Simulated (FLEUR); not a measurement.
**RuSi: 7 runs along one coordinate**

System: RuSi (2 atoms in the cell).
Method: Kohn-Sham DFT of a periodic cell, PBE, all-electron, no spin polarisation (FLEUR MaX-R8.1 (later development tree)).

The 7 runs differ only in the geometry, by an even scaling of the cell at fixed fractional positions. The structure derives from a Materials Project entry.

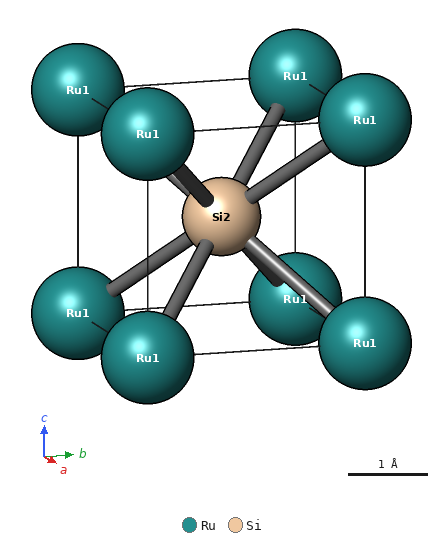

Figure 1. The structure of run 4 (ball-and-stick view of the cell of the calculation, seen slightly off an axis; atoms are numbered from 1 in the order of the input).

### Input of run 4
```
<?xml version="1.0" encoding="UTF-8" standalone="no"?>
<fleurInput fleurInputVersion="0.39">
   <comment>
      SiRu                                                                                                
   </comment>
   <calculationSetup>
      <cutoffs Kmax="4.51" Gmax="14.0" GmaxXC="14.0" numbands="0"/>
      <scfLoop itmax="60" minDistance="0.00001" maxIterBroyd="15" imix="Anderson" alpha="0.05" precondParam="0.0" spinf="2.0" sdNocoIR="T"/>
      <coreElectrons ctail="T" frcor="F" kcrel="0" coretail_lmax="0"/>
      <xcFunctional name="pbe" relativisticCorrections="F"/>
      <magnetism jspins="1"/>
      <soc l_soc="F" theta="0.0" phi="0.0" spav="F"/>
      <expertModes spex="0" secvar="F"/>
      <geometryOptimization l_f="T" forcealpha="1.0" forcemix="BFGS" epsdisp="0.0005" epsforce="0.0002"/>
      <ldaU l_linMix="F" mixParam="0.05" spinf="1.0"/>
   </calculationSetup>
   <cell>
      <bzIntegration valenceElectrons="28.0" mode="hist" fermiSmearingEnergy="0.00183747">
         <kPointListSelection listName="default-1"/>
         <!-- k-points included here -->
         <xi:include xmlns:xi="http://www.w3.org/2001/XInclude" href="kpts.xml"> </xi:include>
      </bzIntegration>
      <!-- symmetry operations included here -->
      <xi:include xmlns:xi="http://www.w3.org/2001/XInclude" href="sym.xml"> </xi:include>
      <bulkLattice scale="1.0">
         <bravaisMatrix>
            <row-1>    5.5106758376538787     0.0000000000000000     0.0000000000000000</row-1>
            <row-2>    0.0000000000000000     5.5106758376538787     0.0000000000000000</row-2>
            <row-3>    0.0000000000000000     0.0000000000000000     5.5106758376538787</row-3>
         </bravaisMatrix>
      </bulkLattice>
   </cell>
   <atomSpecies>
      <species name="Ruthenium (Ru)" element="Ru" atomicNumber="44">
         <mtSphere radius="2.45" gridPoints="837" logIncrement="0.015"/>
         <atomicCutoffs lmax="10" lnonsphr="8"/>
         <electronConfig flipSpins="F">
            <coreConfig>(1s1/2) (2s1/2) (2p1/2) (2p3/2) (3s1/2) (3p1/2) (3p3/2) (3d3/2) (3d5/2)</coreConfig>
            <valenceConfig>(4s1/2) (4p1/2) (4p3/2) (5s1/2) (4d3/2) (4d5/2)</valenceConfig>
            <stateOccupation state="(5s1/2)" spinUp="0.500000" spinDown="0.500000"/>
            <stateOccupation state="(4d3/2)" spinUp="1.400000" spinDown="1.400000"/>
            <stateOccupation state="(4d5/2)" spinUp="2.100000" spinDown="2.100000"/>
         </electronConfig>
         <energyParameters s="5" p="5" d="4" f="4"/>
         <lo type="SCLO" l="0" n="4" eDeriv="0"/>
         <lo type="SCLO" l="1" n="4" eDeriv="0"/>
         <lo type="SCLO" l="1" n="4" eDeriv="1"/>
         <lo type="SCLO" l="2" n="4" eDeriv="2"/>
         <lo type="SCLO" l="3" n="4" eDeriv="2"/>
      </species>
      <species name="Silicon (Si)" element="Si" atomicNumber="14">
         <mtSphere radius="1.84" gridPoints="625" logIncrement="0.018"/>
         <atomicCutoffs lmax="8" lnonsphr="6"/>
         <electronConfig flipSpins="F">
            <coreConfig>(1s1/2)</coreConfig>
            <valenceConfig>(2s1/2) (2p1/2) (2p3/2) (3s1/2) (3p1/2) (3p3/2)</valenceConfig>
            <stateOccupation state="(3p1/2)" spinUp="0.333333" spinDown="0.333333"/>
            <stateOccupation state="(3p3/2)" spinUp="0.666667" spinDown="0.666667"/>
         </electronConfig>
         <energyParameters s="3" p="3" d="3" f="4"/>
         <lo type="SCLO" l="0" n="2" eDeriv="0"/>
         <lo type="SCLO" l="1" n="2" eDeriv="0"/>
         <lo type="SCLO" l="2" n="3" eDeriv="2"/>
         <lo type="SCLO" l="3" n="4" eDeriv="2"/>
      </species>
   </atomSpecies>
   <atomGroups>
      <atomGroup species="Ruthenium (Ru)">
         <relPos label="                   1">.0000000000 .0000000000 .0000000000</relPos>
         <force calculate="T" relaxXYZ="TTT"/>
      </atomGroup>
      <atomGroup species="Silicon (Si)">
         <relPos label="                   2">1.000/2.000 1.000/2.000 1.000/2.000</relPos>
         <force calculate="T" relaxXYZ="TTT"/>
      </atomGroup>
   </atomGroups>
   <output dos="F" band="F" slice="F">
      <checks vchk="F" cdinf="F"/>
      <bandDOS minEnergy="-.5*Htr" maxEnergy="0.5*Htr" sigma="0.015" storeEVData="T"/>
      <vacuumDOS vacdos="F" integ="F" star="F" nstars="0" locx1="0.0" locy1="0.0" locx2="0.0" locy2="0.0" nstm="0" tworkf="0.0"/>
      <unfoldingBand unfoldBand="F" supercellX="1" supercellY="1" supercellZ="1"/>
      <plotting iplot="0" polar="F">
         <plot TwoD="T" vec1="  1.0  0.0  0.0" vec2="  0.0  1.0  0.0" vec3="  0.0  0.0  1.0" zero="  0.0  0.0  0.0" file="plot"/>
      </plotting>
      <chargeDensitySlicing numkpt="0" minEigenval="0.0" maxEigenval="0.0" nnne="0" pallst="F"/>
      <specialOutput eonly="F"/>
      <moessbauerParams electricFieldGradient="T" isomerShift="T" coreHyperfine="T" valenceHyperfine="T"/>
      <magneticCircularDichroism mcd="F" energyLo="-10.0" energyUp="0.0"/>
   </output>
  <!-- We include the file relax.xml here to enable relaxations (see documentation) -->
  <xi:include xmlns:xi="http://www.w3.org/2001/XInclude" href="relax.xml"> <xi:fallback/> </xi:include>
</fleurInput>
```

Command:
```bash
inpgen -f crystal.txt -profile fastHighL; fleur_MPI
```

Lattice vectors (Å) and fractional positions of run 4:
```
   2.916124    0.000000    0.000000
   0.000000    2.916124    0.000000
   0.000000    0.000000    2.916124
Ru  0.000000  0.000000  0.000000
Si  0.500000  0.500000  0.500000
```

Run 3 has the same physical settings and fractional positions; its lattice vectors (Å) are:
```
   2.896552    0.000000    0.000000
   0.000000    2.896552    0.000000
   0.000000    0.000000    2.896552
```

### Results, with one run withheld

| run | volume per atom (Å³) | free energy per atom, from the lowest run given (meV) |
| --- | --- | --- |
| 1 | 11.655 | 75.60 |
| 2 | 11.903 | 41.43 |
| 3 | 12.151 | ? |
| 4 | 12.399 | 4.62 |
| 5 | 12.647 | 0.00 |
| 6 | 12.895 | 3.27 |
| 7 | 13.143 | 13.52 |

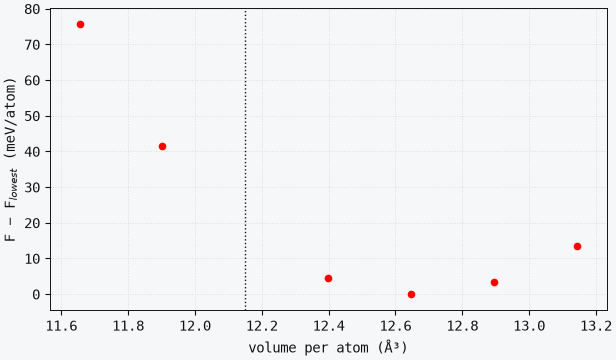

Figure 2. Free energy per atom of the runs given; the dotted line marks run 3.

Estimate the energy of run 3 from the others.

A cubic polynomial in V^(−2/3) (the Birch–Murnaghan form), fitted to the 6 runs given, misses them by at most 0.04 meV per atom. With x = V^(−2/3) − 0.18644 Å⁻², it reads F = 3.875 + 3261 x + 6.8459e+05 x² + 9.8095e+05 x³ (meV per atom). At run 3 it gives 18.12 meV per atom, and the run itself gives 18.15. The fit has its minimum at 12.665 Å³ per atom, where V d²F/dV² gives 258 GPa: the bulk modulus at this level, since symmetry fixes the shape and the positions.

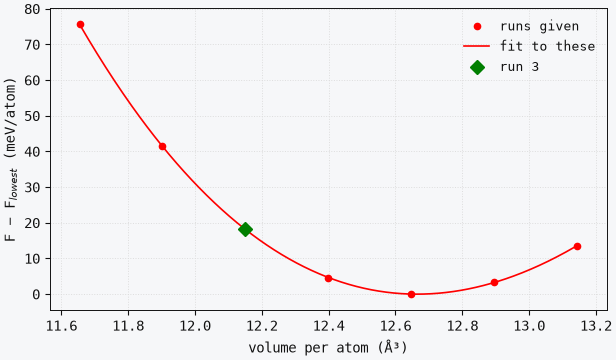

Figure 3. The fit and the withheld run.

### Output (run 3)
```
Welcome to FLEUR        (www.flapw.de)
      MaX-Release 8.1          (www.max-centre.eu)

 ========== k-point set info ==========
 Selected k-point list: default-1
 k-point list type: mesh
 9 x 9 x 9
 Number of k points: 35

 ------------Calculation Setup---------------------------
 Number of MPI-tasks      :            1
 Number of PE/node        :            1
 Number of OMP-threads    :            1
 Most efficient MPI parallelization for:
           1           5           7          35
 Additional eigenvalue parallelization possible
 Number of basis functions:          347
 Approximate size of matrices (H+S) per k-point:         0.002 GB
 --------------------------------------------------------

 Iteration:     1   Distance:      16.88596495 me/bohr^3

 Iteration:     2   Distance:      14.24080191 me/bohr^3

 Iteration:     3   Distance:       6.51287116 me/bohr^3

 Iteration:     4   Distance:       3.81854237 me/bohr^3

 Iteration:     5   Distance:       1.51296543 me/bohr^3

 Iteration:     6   Distance:       0.65446560 me/bohr^3

 Iteration:     7   Distance:       0.19004249 me/bohr^3

 Iteration:     8   Distance:       0.09849243 me/bohr^3

 Iteration:     9   Distance:       0.05312870 me/bohr^3

 Iteration:    10   Distance:       0.00549059 me/bohr^3

 Iteration:    11   Distance:       0.00366871 me/bohr^3

 Iteration:    12   Distance:       0.00056960 me/bohr^3

 Iteration:    13   Distance:       0.00007035 me/bohr^3

 Iteration:    14   Distance:       0.00003276 me/bohr^3

 Iteration:    15   Distance:       0.00000387 me/bohr^3

 ********************************************************************
 Run finished successfully
 Stop message:
   all done
 ********************************************************************
```

Wall-clock times with 2 atoms in the input: PBE equation of state (6 runs), 20 to 22 s each; PBE single point, 54 s. They ran on one thread of Intel Xeon Platinum 8375C (Ice Lake). The times give a sense of scale, and aren't a controlled comparison. The hosts were shared, so the times are rough.
